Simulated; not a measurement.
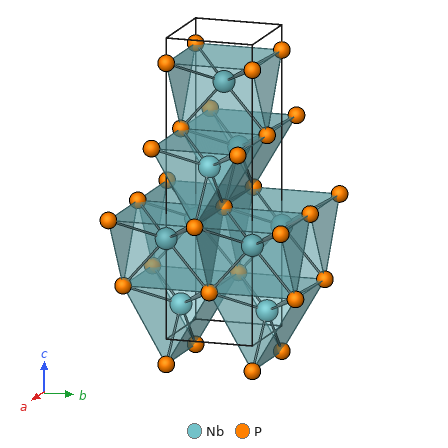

System: NbP, space group I4_1md (No. 109). The picture shows the cell.

Structure:
```xyz
8
Lattice="-3.3203 0.0000 0.0000 0.0000 -3.3203 0.0000 0.0000 0.0000 11.2904" Properties=species:S:1:pos:R:3 pbc="T T T"
Nb    0.0000    0.0000    3.7697
Nb   -1.6601   -1.6601    9.4149
Nb   -1.6601    0.0000    0.9471
Nb    0.0000   -1.6601    6.5923
P    -3.3203    0.0000   10.3436
P    -1.6601   -1.6601    4.6984
P    -3.3203   -1.6601    1.8758
P    -1.6601    0.0000    7.5210
```

How it was computed, with an electronic-structure code: rigid slide of a crystal across a plane by tilting cell vector c, one fault a cell, unrelaxed, by plane-wave density functional theory with PAW datasets, free energies less that of the undisturbed cell; scalar-relativistic. Level: PBEsol, no spin polarisation.

- wave cutoff: 420 eV
- k mesh: 14×14×4
- occupations: Gaussian
- smearing width: 0.15 eV
- k shift: (0, 0, 0) (mesh steps)
- start: relaxed
- height of the cut: 0 (fraction of cell vector c)
- slip vector: (1, -1) (multiples of cell vectors a and b)

The points at slip 0.5833, 0.6667, 0.75, 0.8333 and 0.9167 follow from computed ones by symmetry.

Describe the result: the fault energy and shear traction against slip. The slip takes the values 0.0000, 0.0833, 0.1667, 0.2500, 0.3333, 0.4167, 0.5000, 0.5833, 0.6667, 0.7500, 0.8333, 0.9167.

The highest fault energy among the points, a lower bound to the barrier to rigid slip along this vector, is 2220 mJ/m² at slip 0.25; a local minimum of 76.4 mJ/m² at slip 0.5 lies on this line, which needn't make it a metastable fault. The shear traction goes from 0.00 GPa at slip 0.0000 to −22.77 GPa at 0.9167, not monotonically, with a high of 28.92 GPa at 0.1667 and a low of −28.92 GPa at 0.8333. The spacing at cut is 1.89 Å.

```
slip (fraction of the slip vector)  fault energy (mJ/m²)  shear traction (GPa)
                            0.0000                   0.0                  0.00
                            0.0833                 466.0                 22.77
                            0.1667                1570.9                 28.92
                            0.2500                2223.4                 -0.24
                            0.3333                1580.4                -27.58
                            0.4167                 525.6                -21.85
                            0.5000                  76.4                  0.00
                            0.5833                 525.6                 21.85
                            0.6667                1580.4                 27.58
                            0.7500                2223.4                  0.24
                            0.8333                1570.9                -28.92
                            0.9167                 466.0                -22.77
```

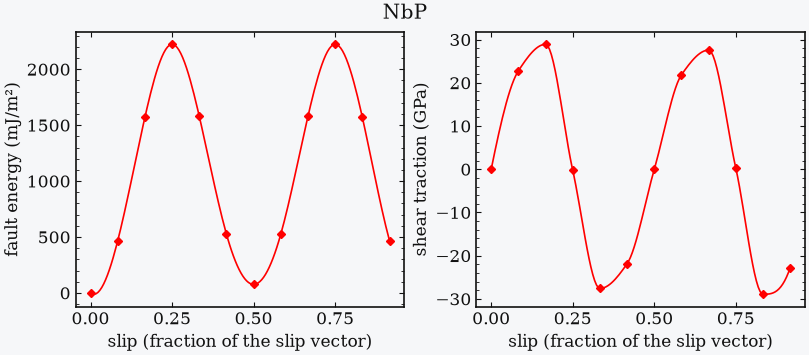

Timing: 7 of the runs behind this (PBEsol single point; inputs of 8 atoms) took 18 to 53 s of wall time each (median 52 s), on 2 threads of Intel Xeon Platinum 8488C (Sapphire Rapids). Launch command: `dft run input.yaml --threads 2 --pin off --max-ram 5120MiB --backend cpu --events-out ev --progress --plain --runs-dir out`. The hosts were shared with other jobs. The program was a development build.
